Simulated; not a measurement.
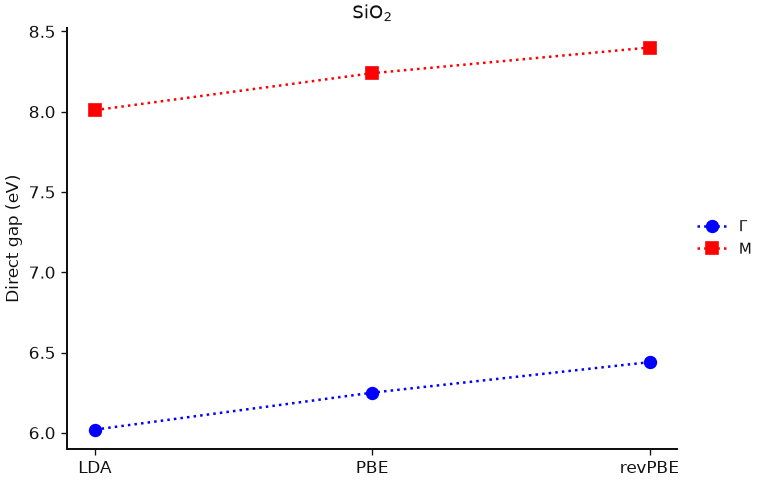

Direct gap at each named k point, by several methods on one cell of SiO2, space group P3_221 (No. 154), 9 atoms in the cell; a = 4.917 Å, c = 5.432 Å (hexagonal axes). All runs are without spin-orbit coupling and carry no moments. The cell is at 6 GPa in PBE. The smallest gap is indirect or lies off these points.

| method | program | Γ (eV) | M (eV) |
| --- | --- | --- | --- |
| LDA | unnamed code | 6.02 | 8.01 |
| PBE | unnamed code | 6.25 | 8.24 |
| revPBE | unnamed code | 6.44 | 8.40 |

Q: Estimate the HSE06 values. It was run as: HSE06, built-in PAW, 4×4×4 k mesh, 420 eV cutoff, Fermi-Dirac smearing of 0.05 eV.

A: Exact exchange opens the gap over the semilocal values shown, the highest of which is 6.44 eV (revPBE) at Γ. HSE06 gives 8.10 eV at Γ and 10.22 eV at M, which is +1.85 eV from PBE at Γ.

Q: Does HSE06 open these direct gaps by one amount over PBE?

A: The shifts are +1.85 eV at Γ and +1.98 eV at M: a spread of 0.13 eV on a mean of 1.92 eV, so one shift describes them well.

Q: How do the methods rank at Γ?

A: From low to high: LDA 6.02, PBE 6.25, revPBE 6.44, HSE06 8.10 eV.

Settings. LDA: built-in PAW, 6×6×5 k mesh, 420 eV cutoff, Fermi-Dirac smearing of 0.05 eV. PBE: built-in PAW, 6×6×5 k mesh, 420 eV cutoff, Gaussian smearing of 0.013 eV. revPBE: built-in PAW, 6×6×5 k mesh, 420 eV cutoff, Fermi-Dirac smearing of 0.05 eV.

These are four of the 9 methods that were run on this cell. LDA, revPBE and HSE06: the PAW data sets were made with another functional. LDA, GGA and most meta-GGA functionals understate gaps. Over all k points computed the smallest gap is 5.71 eV in LDA, 5.95 eV in PBE, 6.14 eV in revPBE and 7.81 eV in HSE06, and a mesh with an odd division can miss a smaller one.

Wall times with 9 atoms in the input: PBE single point, 4.9 s on 4 threads; HSE06 single point, 13 s on one NVIDIA H100 GPU, with 2 threads; revPBE band structure, 13 s on 4 threads; LDA band structure, 16 s on 4 threads. They ran on 2 to 4 threads of various AMD EPYC and Arm Neoverse processors, plus one NVIDIA H100 GPU for one of the runs. Launch command of the longest: `dft run input.yaml --threads 4 --pin off --max-ram 11264MiB --backend cpu --events-out ev --progress --plain --runs-dir out`. Each time covers all that its run computed. The hosts were shared, and the program was a development build.
